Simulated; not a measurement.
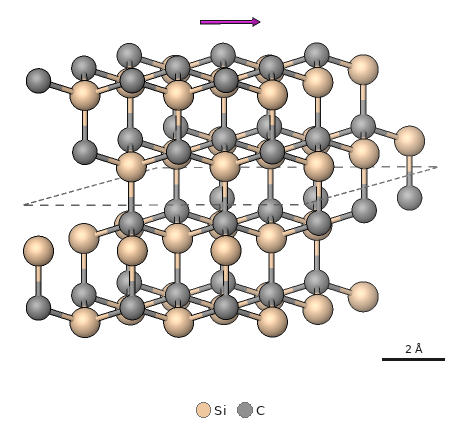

A scan of solid SiC (F-43m): the crystal above a cut along the (1 −1 1) plane of the conventional cell (between a plane of C below and one of Si above, 1.88 Å apart) is slid rigidly by fractions of an in-plane lattice vector 3.07 Å long (a generalised stacking fault). One cut stands in each cell, which starts 15.1 Å high; nothing is relaxed, and the dashed outline marks the cut, the arrow on top the direction of slip. The picture shows the perfect crystal around the cut (dashed). A ball-and-stick model of the layers on both sides of the cut, seen from the side, nearly along the cut plane.

The calculation used an electronic-structure code, DFT PBE, scalar-relativistic, plane waves, PAW. Set-up: plane-wave cutoff 420 eV; k-point mesh 10 × 10 × 2; occupations gaussian; smearing width 0.05 eV; no spin polarisation. Energies (free energies at the smearing named) are counted from the cell as listed in its source, which wasn't relaxed.

```xyz
12
Lattice="2.1740 -2.1740 0.0000 2.1740 0.0000 -2.1740 8.6960 8.6960 8.6960" Properties=species:S:1:pos:R:3 pbc="T T T"
Si    4.3480    0.0000    0.0000
Si    0.0000    0.0000    0.0000
Si    4.3480    2.1740    2.1740
Si    8.6960    4.3480    4.3480
Si    4.3480    4.3480    4.3480
Si    8.6960    6.5220    6.5220
C     7.6090    3.2610    3.2610
C     5.4350    1.0870    3.2610
C     7.6090    5.4350    5.4350
C     3.2610   -1.0870   -1.0870
C     9.7830    7.6090    5.4350
C     3.2610    1.0870    1.0870
```

**Predict the energy profile (the slip: 0.00, 0.10, 0.20, 0.30, 0.40, 0.50, 0.60, 0.70, 0.80, 0.90, 1.00).**

```
slip (fraction of the lattice vector)  γ (mJ/m²)
                                 0.00          0
                                 0.10        283
                                 0.20       1106
                                 0.30       2294
                                 0.40       3396
                                 0.50       3840
                                 0.60       3396
                                 0.70       2294
                                 0.80       1106
                                 0.90        283
                                 1.00          0
```

Points that are alike by symmetry were computed once.

The curve starts and ends at zero, since a full lattice vector restores the crystal. Its highest computed point is 3840 mJ/m² at slip 0.50, which the unstable stacking-fault energy of this rigid path equals or slightly exceeds. No local minimum shows among the points, so there is no metastable fault on this line. The path is symmetric about half-way. Relaxation across the fault would lower the values.

The computed profile (hollow markers are points alike by symmetry):

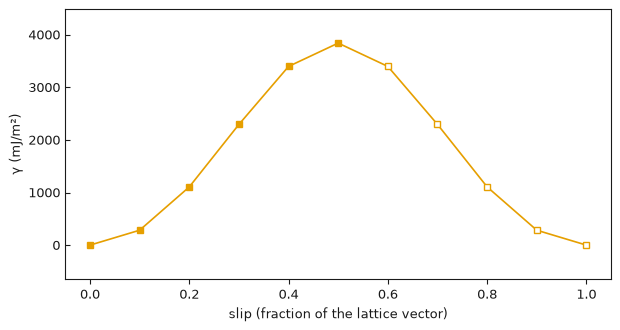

Timing: 6 of the runs behind this (PBE single point; inputs of 12 atoms) took 6.2 to 18 s of wall time each (median 17 s), on 2 threads of Arm Neoverse V2. Launch command: `dft run input.yaml --threads 2 --pin off --max-ram 5120MiB --backend cpu --events-out ev --progress --plain --runs-dir out`. The hosts were shared, and the program was a development build.
